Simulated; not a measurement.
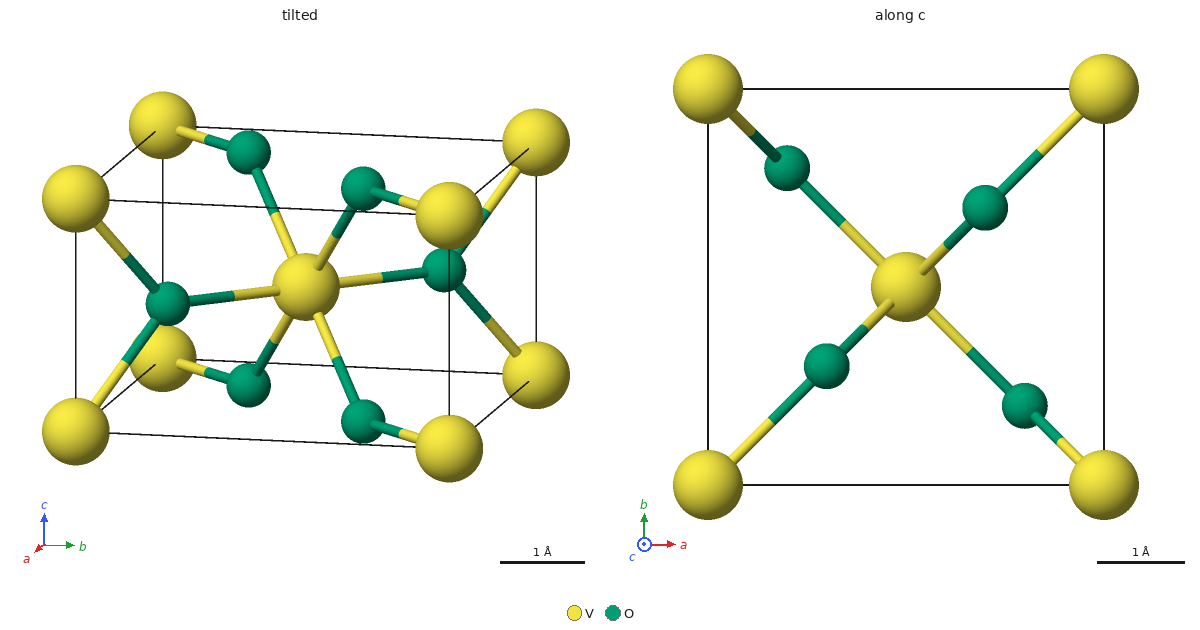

Drawn in the ball-and-stick manner and seen slightly off an axis and along the c axis. The lines enclose the conventional unit cell; boundary atoms appear with their images. Cell: a = 4.58 Å, b = 4.58 Å, c = 2.84 Å, α = 90.00°, β = 90.00°, γ = 90.00°.

The cell started as an entry, possibly a prediction, of the Crystallography Open Database. Earlier steps of the study may have refined or changed the cell and positions. It went into a calculation with the program.

Q: What is this?

A: The material is VO₂. It belongs to space group P4_2/mnm (No. 136) and has a primitive tetragonal lattice. The structure type is rutile. Content of the cell: 2 V, 4 O (Z = 2). V bonds to six O in an octahedral arrangement at about 1.9 Å. Around each O lie three V at about 1.9 Å. Some metal-metal contacts may not be counted. The bonds build a three-dimensional framework.

Computational set-up: unnamed code, DFT PBE, scalar-relativistic, plane waves, PAW, plane-wave cutoff 420 eV, k-points about 0.18 Å⁻¹ apart, Gaussian smearing of 0.1 eV, collinear spins.

Q: Which atoms carry magnetic moments in this run, and how do they order?

A: The state reached is ferromagnetic. Sizes: V 0.8 μB; net moment 2.0 μB in the run's cell of 6 atoms.

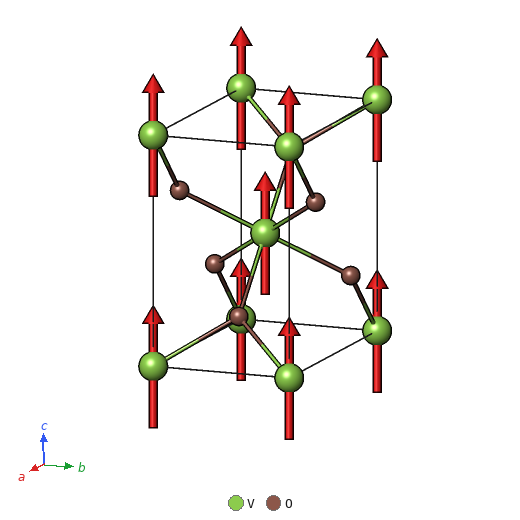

Site moments above 0.25 μB as arrows, small induced ones on non-metal atoms left out (red along the largest or up, blue against, purple across). The run's cell of 6 atoms is drawn, so axes and origin can differ from the first picture.

Q: How large a gap does the method give, if there is one?

A: No gap: in this calculation bands cross the Fermi level.

Q: How are the electrons shared out in a Bader analysis?

A: V +2.11 e; O -1.05 e.

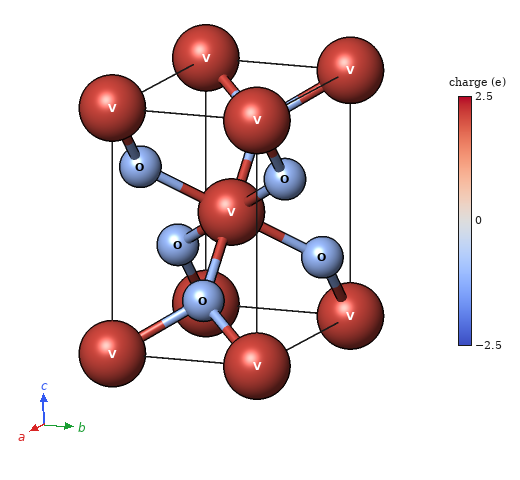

The atoms coloured by those charges. The run's cell of 6 atoms is drawn, so axes and origin can differ from the first picture.

Q: Is this the optimised geometry for these settings?

A: Yes. All forces vanish to within 0.01 eV/Å. The pressure is 0.0 GPa, close to zero.

Cost: a run of the calculation behind this (6 atoms in its input, 2 SCF iterations) took 2 min on 2 threads of Arm Neoverse V1, with a peak memory of 1.5 GiB. The command was `dft run input.yaml --threads 2 --pin off --max-ram 5120MiB --backend cpu --events-out ev --progress --plain --runs-dir out`. The host was shared with other jobs. The program was a development build.
